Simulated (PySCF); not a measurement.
Single-point calculation, with input and output: NbIr

- system: NbIr (P4/mmm, 2 atoms in the cell)
- method: Kohn-Sham DFT of a periodic cell in Gaussian orbitals, PBEsol, DZVP-MOLOPT-SR/GTH-PBE, no spin polarisation (PySCF 2.14.0)

The structure derives from an entry of the Crystallography Open Database. Its volume is 1.04 times that of the source entry. It belongs to a series of runs on one base structure; here: volume scaled by 1.04.

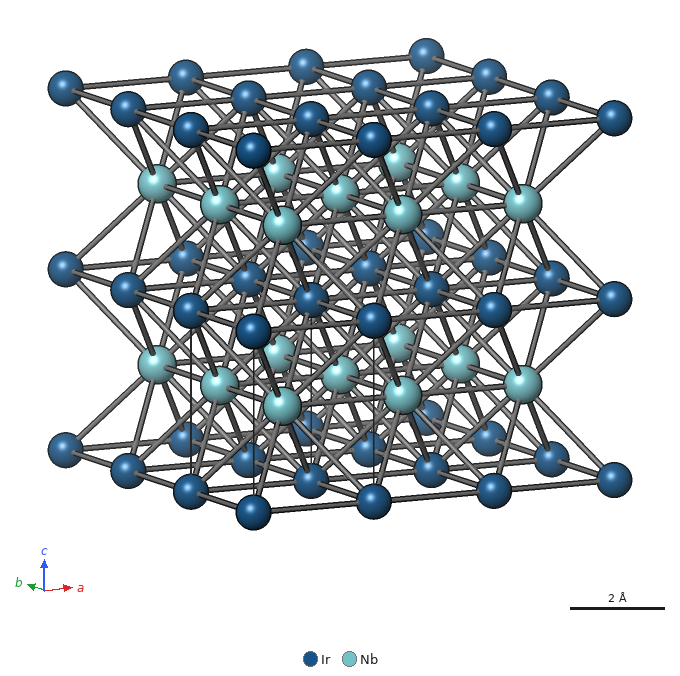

*The structure (ball-and-stick view of the cell of the calculation, repeated 3 × 3 × 2, seen at an oblique angle).*

Near neighbours in the crystal (not all of them lie inside the picture): Ir has 4 Ir at 2.89 Å and 8 Nb at 2.83 Å; Nb has 8 Ir at 2.83 Å and 4 Nb at 2.89 Å.

**Input**
```python
import json
import numpy as np
from pyscf.pbc import gto, scf, dft, df
from pyscf.pbc.tools import pyscf_ase
import spglib
from ase import Atoms
from ase.io import read

conv = read('NbIr.cif')
a, x, z = spglib.find_primitive((conv.cell[:], conv.get_scaled_positions(), conv.numbers), symprec=1e-4)
atoms = Atoms(z, cell=a, scaled_positions=x, pbc=True)
cell = pyscf_ase.cell_from_ase(atoms)
cell.basis = {'Ir': 'DZVP-MOLOPT-SR-GTH-q17', 'Nb': 'DZVP-MOLOPT-SR-GTH-q13'}
cell.pseudo = {'Ir': 'GTH-PBE-q17', 'Nb': 'GTH-PBE-q13'}
cell.ke_cutoff = 103  # hartree
cell.exp_to_discard = 0.02
cell.precision = 1e-08
cell.space_group_symmetry = True
cell.symmorphic = False
cell.max_memory = 5040  # MB
cell.verbose = 4
cell.build()

res = {}
kpts = cell.make_kpts([2, 2, 1], space_group_symmetry=True, time_reversal_symmetry=True)
cell.space_group_symmetry = False  # the mesh holds the operations; no search on the supercells of the integral code
mf = dft.KRKS(cell, kpts, xc='pbesol')
mf = mf.multigrid_numint()
mf = mf.smearing(sigma=0.00183747, method='fermi')  # hartree
mf.conv_tol = 1e-07
mf.max_cycle = 60

atoms.calc = pyscf_ase.PySCF(method=mf)
print('ASE energy = %.8f eV' % atoms.get_potential_energy())
mf = atoms.calc.method_scan
res.update(converged=bool(mf.converged), e_tot=mf.e_tot, nelec=cell.nelectron, nao=cell.nao, mesh=list(map(int, cell.mesh)), a=cell.lattice_vectors().tolist(), coords=cell.atom_coords().tolist(),
           mo_energy=[np.real(x).tolist() for x in mf.mo_energy], mo_occ=[np.real(x).tolist() for x in mf.mo_occ])
res.update(e_free=mf.e_free, e_zero=mf.e_zero)
res.update(kpts=kpts.kpts_scaled_ibz.tolist(), weights=kpts.weights_ibz.tolist())
res['parts'] = {k: float(np.real(v)) for k, v in mf.scf_summary.items() if np.isscalar(v)}
json.dump(res, open('results.json', 'w'))
if not mf.converged:
    raise SystemExit('SCF not converged')

print('levels (eV)')
for i, kp in enumerate(res['kpts'][:40]):
    print('k %7.4f %7.4f %7.4f  ' % tuple(kp), ' '.join('%.3f' % (x * 27.211386) for x in res['mo_energy'][i][:20]))

mf = mf.to_khf()  # unfold to the whole mesh
kpts = mf.kpts
# Mulliken populations
dm, s = np.asarray(mf.make_rdm1()), np.asarray(mf.get_ovlp())
sites = cell.aoslice_by_atom()[:, 2:]
tot = np.einsum('kij,kji->i', dm, s).real / len(kpts)
res['mulliken'] = [cell.atom_charge(i) - tot[a0:a1].sum() for i, (a0, a1) in enumerate(sites)]
print('Mulliken charges', np.round(res['mulliken'], 5))
res['done'] = True
json.dump(res, open('results.json', 'w'))
```

**File NbIr.cif**
```
data_NbIr
_cell_length_a 2.88785631
_cell_length_b 2.88785631
_cell_length_c 3.91180846
_cell_angle_alpha 90.00000000
_cell_angle_beta 90.00000000
_cell_angle_gamma 90.00000000
_space_group_name_H-M_alt 'P4/mmm'
_space_group_name_Hall '-P 4 2'
_space_group_IT_number 123
loop_
_space_group_symop_operation_xyz
'x,y,z'
'-x,-y,-z'
'-y,x,z'
'y,-x,-z'
'-x,-y,z'
'x,y,-z'
'y,-x,z'
'-y,x,-z'
'x,-y,-z'
'-x,y,z'
'-y,-x,-z'
'y,x,z'
'-x,y,-z'
'x,-y,z'
'y,x,-z'
'-y,-x,z'
loop_
_atom_site_label
_atom_site_type_symbol
_atom_site_symmetry_multiplicity
_atom_site_Wyckoff_symbol
_atom_site_fract_x
_atom_site_fract_y
_atom_site_fract_z
_atom_site_occupancy
Ir1 Ir 1 a 0.0000000000 0.0000000000 0.0000000000 1
Nb1 Nb 1 d 0.5000000000 0.5000000000 0.5000000000 1
```

Run on 4 threads of Arm Neoverse N1, 24 GiB of memory available, shared host.

Run as:
```bash
OMP_NUM_THREADS=4 python -u run.py > log
```

**What the program printed**
```
Discarded 0 diffused primitive functions, 0 contracted functions

PySCF version 2.14.0

[INPUT] verbose = 4
[INPUT] num. atoms = 2
[INPUT] num. electrons = 30
[INPUT] charge = 0
[INPUT] spin (= nelec alpha-beta = 2S) = 0
[INPUT] symmetry False subgroup None
[INPUT] Mole.unit = angstrom
[INPUT] Symbol           X                Y                Z      unit          X                Y                Z       unit  Magmom
[INPUT]  1 Ir     0.000000000000   0.000000000000   0.000000000000 AA    0.000000000000   0.000000000000   0.000000000000 Bohr   0.0
[INPUT]  2 Nb     1.443928155000   1.443928155000   1.955904230000 AA    2.728628756499   2.728628756499   3.696123320578 Bohr   0.0

nuclear repulsion = -136.821340904624
number of shells = 8
number of NR pGTOs = 208
number of NR cGTOs = 52
basis = {'Ir': 'DZVP-MOLOPT-SR-GTH-q17', 'Nb': 'DZVP-MOLOPT-SR-GTH-q13'}
ecp = {}
lattice vectors  a1 [5.457257513, 0.000000000, 0.000000000]
                 a2 [0.000000000, 5.457257513, 0.000000000]
                 a3 [0.000000000, 0.000000000, 7.392246641]
dimension = 3
low_dim_ft_type = None
Cell volume = 220.153
exp_to_discard = 0.02
rcut = 35.611467091182114 (nimgs = [7 7 5])
precision = 1e-08
pseudo = {'Ir': 'GTH-PBE-q17', 'Nb': 'GTH-PBE-q13'}
ke_cutoff = 103
    = [27 27 35] mesh (25515 PWs)
[Cell] Point group symbol:  4/mmm
time reversal: False
k-points in IBZ                         weights
  0:  0.000000,  0.000000,  0.000000    1/4
  1:  0.500000,  0.000000,  0.000000    2/4
  2:  0.500000,  0.500000,  0.000000    1/4
Create scanner for <class 'pyscf.pbc.scf.smearing.SmearingKsymAdaptedKRKS'>
Set new lattice vectors
[[2.88785631 0.         0.        ]
 [0.         2.88785631 0.        ]
 [0.         0.         3.91180846]]
New geometry
   1 Ir     0.000000000000   0.000000000000   0.000000000000 AA    0.000000000000   0.000000000000   0.000000000000 Bohr
   2 Nb     1.443928155000   1.443928155000   1.955904230000 AA    2.728628756499   2.728628756499   3.696123320578 Bohr
Discarded 0 diffused primitive functions, 0 contracted functions
time reversal: False
k-points in IBZ                         weights
  0:  0.000000,  0.000000,  0.000000    1/4
  1:  0.000000,  0.500000,  0.000000    1/4
  2:  0.500000,  0.000000,  0.000000    1/4
  3:  0.500000,  0.500000,  0.000000    1/4
time reversal: False
k-points in IBZ                         weights
  0:  0.000000,  0.000000,  0.000000    1/4
  1:  0.000000,  0.500000,  0.000000    1/4
  2:  0.500000,  0.000000,  0.000000    1/4
  3:  0.500000,  0.500000,  0.000000    1/4

******** <class 'pyscf.scf.hf.SmearingKsymAdaptedKRKS_Scanner'> ********
method = SmearingKsymAdaptedKRKS_Scanner
initial guess = minao
damping factor = 0
level_shift factor = 0
DIIS = <class 'pyscf.scf.diis.CDIIS'>
diis_start_cycle = 1
diis_space = 8
diis_damp = 0
SCF conv_tol = 1e-07
SCF conv_tol_grad = None
SCF max_cycles = 60
direct_scf = True
direct_scf_tol = 1e-13

******** PBC SCF flags ********
N kpts (BZ) = 4
N kpts (IBZ) = 4
Exchange divergence treatment (exxdiv) = ewald
    madelung (= occupied orbital energy shift) = 0.2804270615732337
    Total energy shift due to Ewald probe charge = -1/2 * Nelec*madelung = -4.2064059236
DF object = <pyscf.pbc.df.fft.FFTDF object>
XC functionals = pbesol
small_rho_cutoff = 0
Uniform grid, mesh = [27 27 35]
Set gradient conv threshold to 0.000316228
nelec by numeric integration = 29.999999981349198
init E= -162.518901747676
    sigma = 0.00183747  Optimized mu = 0.837346538616  entropy = 0.72524581681
nelec by numeric integration = 29.99999935730541
    Total E(T) = -160.380412485491  Free energy = -160.381745102922  E0 = -160.381078794207
cycle= 1 E= -160.380412485491  delta_E= 2.14  |g|= 5.01  |ddm|= 10.4
    sigma = 0.00183747  Optimized mu = 0.685690212178  entropy = -0
nelec by numeric integration = 29.99999185984609
    Total E(T) = -154.437787478209  Free energy = -154.437787478209  E0 = -154.437787478209
cycle= 2 E= -154.437787478209  delta_E= 5.94  |g|= 11.3  |ddm|= 24.5
    sigma = 0.00183747  Optimized mu = 0.807255375675  entropy = 0.338051715975
nelec by numeric integration = 30.000000177673186
    Total E(T) = -160.959720976259  Free energy = -160.960342136145  E0 = -160.960031556202
cycle= 3 E= -160.959720976259  delta_E= -6.52  |g|=  4.2  |ddm|= 22.2
    sigma = 0.00183747  Optimized mu = 0.820575241664  entropy = 0.694895336431
nelec by numeric integration = 29.999999847832722
    Total E(T) = -162.457115577117  Free energy = -162.458392426451  E0 = -162.457754001784
cycle= 4 E= -162.457115577117  delta_E= -1.5  |g|= 0.544  |ddm|= 7.34
    sigma = 0.00183747  Optimized mu = 0.819231524863  entropy = 0.00130195312157
nelec by numeric integration = 29.999999823348787
    Total E(T) = -162.455761814603  Free energy = -162.455764206903  E0 = -162.455763010753
cycle= 5 E= -162.455761814603  delta_E= 0.00135  |g|= 0.616  |ddm|= 3.33
    sigma = 0.00183747  Optimized mu = 0.823782597569  entropy = 0.116925238583
nelec by numeric integration = 29.999999818282767
    Total E(T) = -162.465772690189  Free energy = -162.465987536807  E0 = -162.465880113498
cycle= 6 E= -162.465772690189  delta_E= -0.01  |g|= 0.481  |ddm|= 0.26
    sigma = 0.00183747  Optimized mu = 0.82393832238  entropy = 0.164435248685
nelec by numeric integration = 29.99999981666147
    Total E(T) = -162.467505667059  Free energy = -162.467807811896  E0 = -162.467656739477
cycle= 7 E= -162.467505667059  delta_E= -0.00173  |g|= 0.457  |ddm|= 0.0421
    sigma = 0.00183747  Optimized mu = 0.823306422657  entropy = 0.78627714269
nelec by numeric integration = 29.999999804492855
    Total E(T) = -162.461359119192  Free energy = -162.462803879853  E0 = -162.462081499522
cycle= 8 E= -162.461359119192  delta_E= 0.00615  |g|= 0.501  |ddm|= 3.01
    sigma = 0.00183747  Optimized mu = 0.823479758953  entropy = 0.826126864005
nelec by numeric integration = 29.99999980591884
    Total E(T) = -162.463905647482  Free energy = -162.465423630811  E0 = -162.464664639146
cycle= 9 E= -162.463905647482  delta_E= -0.00255  |g|= 0.472  |ddm|= 0.0958
    sigma = 0.00183747  Optimized mu = 0.824045927227  entropy = 0.91011448155
nelec by numeric integration = 29.999999806960254
    Total E(T) = -162.471085850818  Free energy = -162.472758158874  E0 = -162.471922004846
cycle= 10 E= -162.471085850818  delta_E= -0.00718  |g|= 0.378  |ddm|= 0.288
    sigma = 0.00183747  Optimized mu = 0.824069070103  entropy = 0.723170247683
nelec by numeric integration = 29.999999809856533
    Total E(T) = -162.482817379938  Free energy = -162.484146183573  E0 = -162.483481781756
cycle= 11 E= -162.482817379938  delta_E= -0.0117  |g|= 0.151  |ddm|= 1.79
    sigma = 0.00183747  Optimized mu = 0.824156868591  entropy = 0.872223004078
nelec by numeric integration = 29.999999809336757
    Total E(T) = -162.484667045393  Free energy = -162.486269728996  E0 = -162.485468387194
cycle= 12 E= -162.484667045393  delta_E= -0.00185  |g|= 0.0165  |ddm|= 0.452
    sigma = 0.00183747  Optimized mu = 0.824172741085  entropy = 0.871970940128
nelec by numeric integration = 29.999999809177655
    Total E(T) = -162.484667446882  Free energy = -162.486269667326  E0 = -162.485468557104
cycle= 13 E= -162.484667446882  delta_E= -4.01e-07  |g|= 0.0165  |ddm|= 0.0019
    sigma = 0.00183747  Optimized mu = 0.824177168676  entropy = 0.887690885001
nelec by numeric integration = 29.999999809138455
    Total E(T) = -162.484663464995  Free energy = -162.486294570366  E0 = -162.48547901768
cycle= 14 E= -162.484663464995  delta_E= 3.98e-06  |g|= 0.00299  |ddm|= 0.0663
    sigma = 0.00183747  Optimized mu = 0.824176603414  entropy = 0.885391484618
nelec by numeric integration = 29.999999809143794
    Total E(T) = -162.484668536683  Free energy = -162.486295416975  E0 = -162.485481976829
cycle= 15 E= -162.484668536683  delta_E= -5.07e-06  |g|= 2.59e-05  |ddm|= 0.0101
    sigma = 0.00183747  Optimized mu = 0.824176598782  entropy = 0.885375014612
nelec by numeric integration = 29.999999809143716
    Total E(T) = -162.484668567008  Free energy = -162.486295417036  E0 = -162.485481992022
cycle= 16 E= -162.484668567008  delta_E= -3.03e-08  |g|= 4.89e-06  |ddm|= 7.19e-05
    sigma = 0.00183747  Optimized mu = 0.824176549913  entropy = 0.885281611068
```

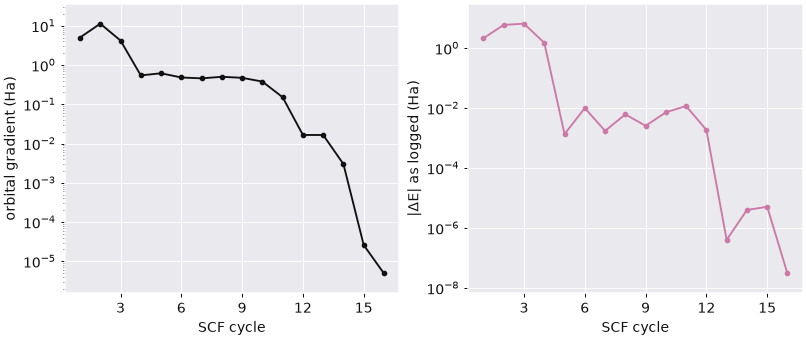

*Convergence of the self-consistent field: orbital gradient and size of the energy change against the SCF cycle.*

The residual comes down, with one marked jump up, by a factor of about 2.5, at step 2.

```
nelec by numeric integration = 29.999999809145198
    Total E(T) = -162.484668737318  Free energy = -162.48629541572  E0 = -162.485482076519
Extra cycle  E= -162.484668737318  delta_E= -1.7e-07  |g|= 0.000119  |ddm|= 0.000408
converged SCF energy = -162.484668737318
ASE energy = -4421.43304334 eV
levels (eV)
k  0.0000  0.0000  0.0000   -70.494 -34.838 -28.958 -28.541 -28.541 -9.771 -9.352 -9.352 12.656 15.341 15.802 18.956 18.956 20.422 20.952 22.700 24.838 25.680 25.713 25.713
k  0.0000  0.5000  0.0000   -70.485 -34.747 -28.934 -28.754 -28.522 -10.258 -9.700 -9.276 16.148 17.548 17.694 17.899 19.491 19.500 19.909 20.069 22.490 23.606 24.033 28.196
k  0.5000  0.0000  0.0000   -70.485 -34.747 -28.934 -28.754 -28.522 -10.258 -9.700 -9.276 16.148 17.548 17.694 17.899 19.491 19.500 19.909 20.069 22.490 23.606 24.033 28.196
k  0.5000  0.5000  0.0000   -70.476 -34.651 -28.913 -28.740 -28.740 -10.109 -10.109 -9.584 15.195 15.485 16.017 16.017 22.416 22.984 23.889 23.889 25.452 25.452 25.596 27.246
Mulliken charges [-0.45104  0.45104]
```

**Key numbers**

| quantity | value |
| --- | --- |
| outcome | converged |
| space group (tolerance 0.01 Å) | P4/mmm (123) |
| electrons treated | 30 |
| free energy | −4421.4773 eV |
| total energy | −4421.4331 eV |
| Fermi energy | 22.427 eV |
| gap on the k-point mesh | none (metallic) |
| wall time | 74 s (CPU time 4.4 min) |
| peak memory | 2 GiB |

**Remarks**

Points of doubt noted for this run: coarse mesh. Spin–orbit coupling is left out, which matters for Ir. The k-point mesh may be coarse for a cell of this size, so the results may not be converged.
